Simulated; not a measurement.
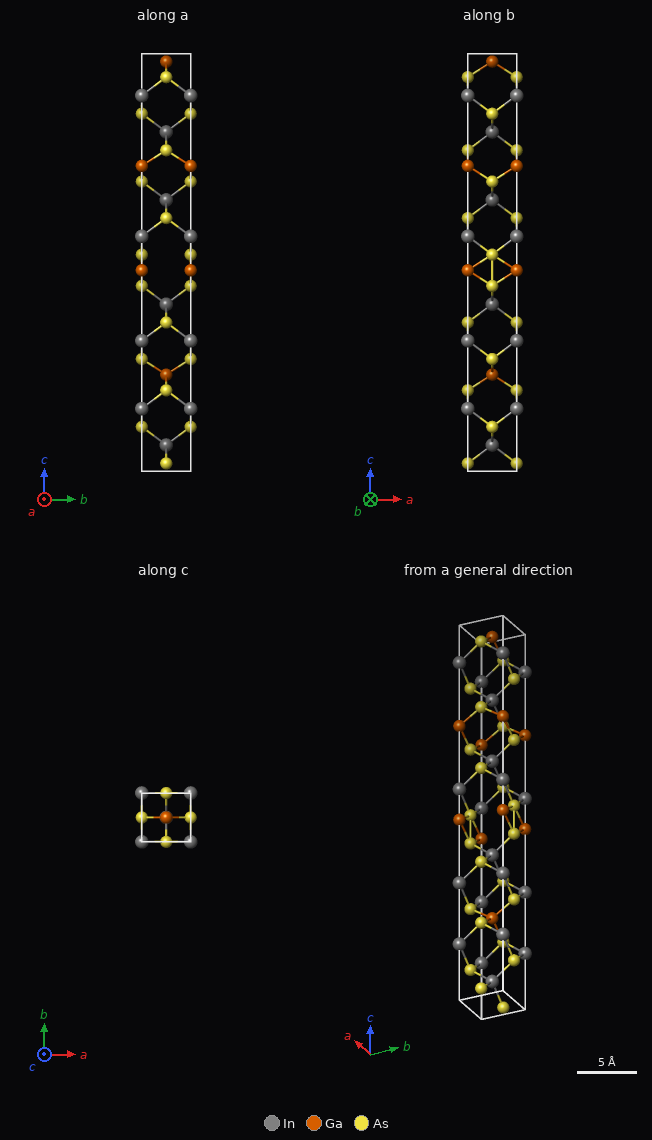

The figure gives a ball-and-stick picture of the atoms, viewed along the a axis, along the b axis, along the c axis and from a general direction. The frame is the conventional unit cell; atoms at its boundary are shown with their periodic copies.

> Formula?

In₂GaAs₃. The cell holds 8 In, 4 Ga, 12 As, counting shared atoms by their share.

> What lattice type does the structure have?

Body-centred orthorhombic.

> Give the coordination environment of In.

Each In has four As in a tetrahedral arrangement at about 2.6 Å.

> What surrounds each Ga atom?

Four As at about 2.5 Å.

> In how many dimensions do the bonds extend?

The bonds build a three-dimensional framework.

Provenance: a structure listed in the Materials Project. The cell was then strained or its atoms displaced on purpose. An electronic-structure calculation with the program was run on it.

At this level of theory the run's own cell isn't at rest (force components up to 0.9 eV/Å), so its distances can differ from those at equilibrium, the more so the softer the solid.

The r2SCAN single point behind this (12 atoms in its input) took 80 s (wall time) on 2 threads of AMD EPYC 9R45 (Zen 5), with a peak memory of 2.4 GiB. Launch command: `dft run input.yaml --threads 2 --pin off --max-ram 5120MiB --backend cpu --events-out ev --progress --plain --runs-dir out`. The host was shared, and the program was a development build.
